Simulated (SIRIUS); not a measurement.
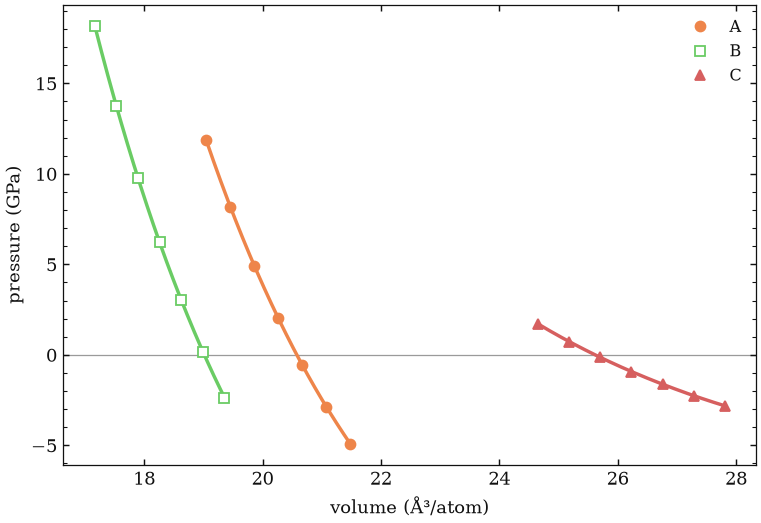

Plotted: pressure against volume, with one curve for each compound, for MgBr₂, PtS₂ and PtSe₂ (all in space group P-3m1 (No. 164)). The labels are replaced by letters.

How it was computed, with SIRIUS 7.12.0: plane-wave DFT, no spin polarisation; energies at scaled volumes of the given cell, shape and fractions fixed, counted from the fit's minimum, third-order Birch-Murnaghan fit. Level: PBEsol.

```csv
setting,value
occupations,Fermi–Dirac
smearing width,0.05 eV
potentials,dojo sr pbesol 0.4.1 standard
```

Which letter stands for which compound?

Answer. A: PtSe2; B: PtS2; C: MgBr2.

Caveats: spin-orbit coupling left out, heavy elements (PtSe2, PtS2); shape and atomic fractions are frozen while scaling, which makes layered, chain and framework solids too stiff.

Time and hardware: 3 timed runs behind this (PBEsol equation of state; inputs of 3 atoms) needed 4.6 to 7.4 min of wall time each, on 4 threads of various AMD EPYC and Intel Xeon processors. The hosts were shared with other jobs, which can slow a run.
